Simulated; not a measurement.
System: SrIn₂O₄.

Input file:

```
crystal:
  lattice:
    - [9.953471473, 0.0, 0.0]
    - [0.0, 3.3151598785, 0.0]
    - [0.0, 0.0, 11.6440327869]
  atoms:
    - { symbol: Sr, position: [0.7560883675, 0.25, 0.3477713372] }
    - { symbol: Sr, position: [0.2439116325, 0.75, 0.6522286628] }
    - { symbol: Sr, position: [0.2560883675, 0.25, 0.1522286628] }
    - { symbol: Sr, position: [0.7439116325, 0.75, 0.8477713372] }
    - { symbol: In, position: [0.4185542594, 0.25, 0.8938548841] }
    - { symbol: In, position: [0.5814457406, 0.75, 0.1061451159] }
    - { symbol: In, position: [0.9185542594, 0.25, 0.6061451159] }
    - { symbol: In, position: [0.0814457406, 0.75, 0.3938548841] }
    - { symbol: In, position: [0.430886909, 0.25, 0.3886065699] }
    - { symbol: In, position: [0.569113091, 0.75, 0.6113934301] }
    - { symbol: In, position: [0.930886909, 0.25, 0.1113934301] }
    - { symbol: In, position: [0.069113091, 0.75, 0.8886065699] }
    - { symbol: O, position: [0.2061947671, 0.25, 0.8320973104] }
    - { symbol: O, position: [0.7938052329, 0.75, 0.1679026896] }
    - { symbol: O, position: [0.7061947671, 0.25, 0.6679026896] }
    - { symbol: O, position: [0.2938052329, 0.75, 0.3320973104] }
    - { symbol: O, position: [0.1211681831, 0.25, 0.5220691897] }
    - { symbol: O, position: [0.8788318169, 0.75, 0.4779308103] }
    - { symbol: O, position: [0.6211681831, 0.25, 0.9779308103] }
    - { symbol: O, position: [0.3788318169, 0.75, 0.0220691897] }
    - { symbol: O, position: [0.523922268, 0.25, 0.2172860805] }
    - { symbol: O, position: [0.476077732, 0.75, 0.7827139195] }
    - { symbol: O, position: [0.023922268, 0.25, 0.2827139195] }
    - { symbol: O, position: [0.976077732, 0.75, 0.7172860805] }
    - { symbol: O, position: [0.4182895556, 0.25, 0.5742613295] }
    - { symbol: O, position: [0.5817104444, 0.75, 0.4257386705] }
    - { symbol: O, position: [0.9182895556, 0.25, 0.9257386705] }
    - { symbol: O, position: [0.0817104444, 0.75, 0.0742613295] }
basis:
  ecutwfc: 420
kpoints:
  mp_grid: { grid: [4, 8, 4] }
hamiltonian:
  xc: pbe
scf:
  occupations: { method: gaussian, width: 0.02 }
output:
  forces: true
  stress: true
  eigenvalues: true
  write_density: true
  write_potential: true
  elf: true
  volumetric_format: npy
relax:
  adjacent_minimum: "off"
  f_tol: 0.005
  max_steps: 80
  cell: { stress_tol: 0.05 }
```

Command:

```sh
dft run input.yaml --threads 4 --pin off --max-ram 10240MiB --backend cpu --events-out ev --progress --plain --runs-dir out
```

Below, planes, directions and counts refer to the conventional cell (a = 9.96 Å, b = 3.32 Å, c = 11.65 Å, α = 90.00°, β = 90.00°, γ = 90.00°).

The fields are those of the relaxed geometry.

Space group Pnma.

Level of theory: DFT PBE, scalar-relativistic, plane waves, PAW.

### What can the converged valence pseudo-density and electron localisation function tell about the bonding?

In–O (2.17 Å): the density is about 0.52 e/Å³ at the midpoint; the ELF peaks at about 0.80 in the valence shell of O, 0.6 Å from its nucleus, and is about 0.15 at the midpoint (no shared electron pair shows on this line).
In–O (2.24 Å): ρ at the midpoint is about 0.44 e/Å³; the ELF peaks at about 0.80 in the valence shell of O, 0.6 Å from its nucleus, and is about 0.15 at the midpoint; no shared electron pair shows on this line.
Sr–O (2.77 Å): ρ at the midpoint is about 0.15 e/Å³; the ELF is about 0.05 at the midpoint: a closed-shell, largely ionic contact.

### Does the calculation make it a metal, or give it a gap?

It is gapped, with a Kohn–Sham gap of 1.8 eV at the computed k-points (the band edges may lie off the mesh, which would make the gap smaller).

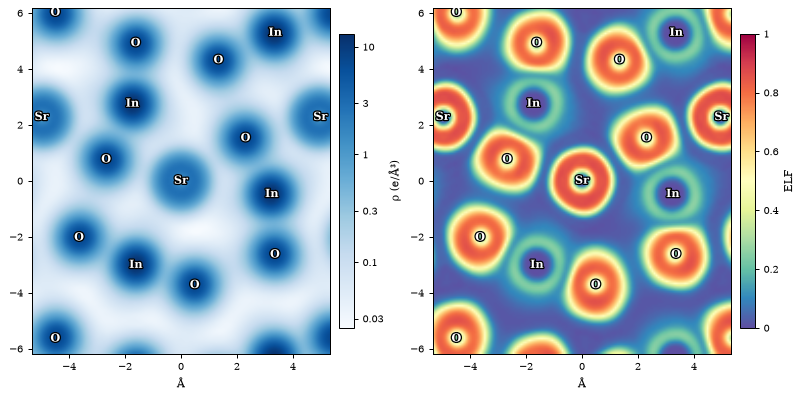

Computed valence pseudo-density and electron localisation function on the (010) plane of the conventional cell, in this order. 

The density is the valence pseudo-density of a PAW calculation; it isn't the true density close to the nuclei.

The PBE cell relaxation behind this (28 atoms in its input) took 4.8 min on 4 threads of Arm Neoverse V1, with a peak memory of 2.5 GiB. The host was shared, so the time is rough. The program was a development build.
